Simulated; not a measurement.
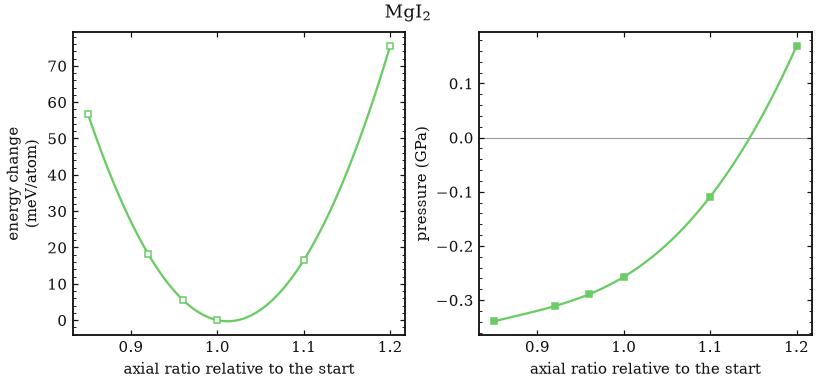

The picture above shows the energy change and pressure against relative axial ratio for MgI₂, space group P-3m1 (No. 164).

Cell as given: a = 4.154 Å, b = 4.154 Å, c = 6.862 Å, α = 90.00°, β = 90.00°, γ = 120.00°; 3 atoms.

Method: deformation of a crystal at fixed volume, lengths along the axis scaled against those across it, fractional coordinates fixed, by plane-wave density functional theory with PAW datasets, free energies less that of the undisturbed cell, pressure positive in compression; scalar-relativistic. Level: PBE with D3(BJ), no spin polarisation.

```
       setting                              value
   wave cutoff                             420 eV
        k mesh                              9×9×4
   occupations                           Gaussian
smearing width                            0.05 eV
       k shift             (0, 0, 0) (mesh steps)
         start                           as given
          path                              axial
axis direction  (0, 0, 1) (Cartesian unit vector)
```

Give the values behind the plot as a table.

```tsv
axial ratio relative to the start	energy change (meV/atom)	pressure (GPa)
0.85	56.79	-0.339
0.92	18.17	-0.311
0.96	5.58	-0.289
1.00	0.00	-0.257
1.10	16.50	-0.109
1.20	75.44	0.169
```

Limits of the calculation: odd k mesh can miss points on the zone edge; reference crystal is not relaxed; the atomic fractions, and in a volume scan the shape, are frozen while scaling, which makes layered, chain and framework solids too stiff.

Time and hardware: 6 of the runs behind this (PBE+D3(BJ) single point; inputs of 3 atoms) took 9.2 to 15 s of wall time each (median 10 s), on one thread (processor not recorded). Launch command: `dft run input.yaml --threads 1 --pin off --max-ram 1228MiB --backend cpu --events-out ev --progress --plain --runs-dir out`. The program was a development build.
